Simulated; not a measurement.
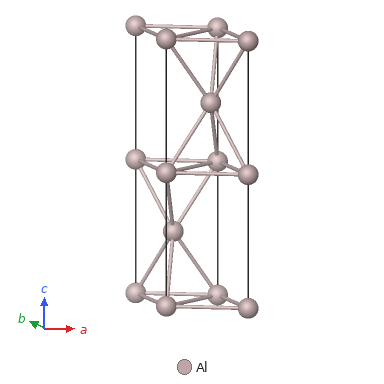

System: Al, space group P6_3/mmc (No. 194). The picture shows the cell.

Starting cell:
```
CELL_PARAMETERS angstrom
2.82220 0.00000 0.00000
-1.41110 2.44410 0.00000
0.00000 0.00000 9.26206
ATOMIC_POSITIONS crystal
Al 0.00000 0.00000 0.00000
Al 0.33333 0.66667 0.25000
Al 0.00000 0.00000 0.50000
Al 0.66667 0.33333 0.75000
```

Computed with an electronic-structure code: one atom of a crystal moved along a line, all else fixed, by plane-wave density functional theory with PAW datasets, free energies less that of the undisturbed cell; scalar-relativistic. Level: r2SCAN, no spin polarisation.

- wave cutoff: 500 eV
- k mesh: 18×18×6
- occupations: Gaussian
- smearing width: 0.15 eV
- k shift: (0, 0, 0) (mesh steps)
- start: relaxed
- moved atom: 2
- direction: (−0.5, −0.866, 0) (Cartesian unit vector)

Predict the energy change against displacement. The displacement takes the values −0.2000, −0.0667, 0.0000, 0.1333 Å.

The energy rises on both sides of the starting structure, which is therefore a minimum along this path. The energy change is 0.0286 eV/cell at displacement −0.2000 Å and 0.0128 eV/cell at 0.1333 Å; the lowest computed point is at displacement 0.0000 Å (0.0000 eV/cell), and no other minimum shows among the points.

```csv
displacement (Å),energy change (eV/cell)
-0.2000,0.0286
-0.0667,0.0032
0.0000,0.0000
0.1333,0.0128
```

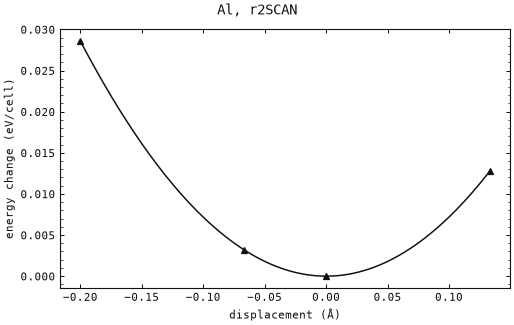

Time and hardware: 4 of the runs behind this (r2SCAN single point; inputs of 4 atoms) took 11 s to 1.8 min of wall time each, on one thread of Arm Neoverse V2. Launch command: `dft run input.yaml --threads 1 --pin off --max-ram 2560MiB --backend cpu --events-out ev --progress --plain --runs-dir out`. The hosts were shared, and the program was a development build.
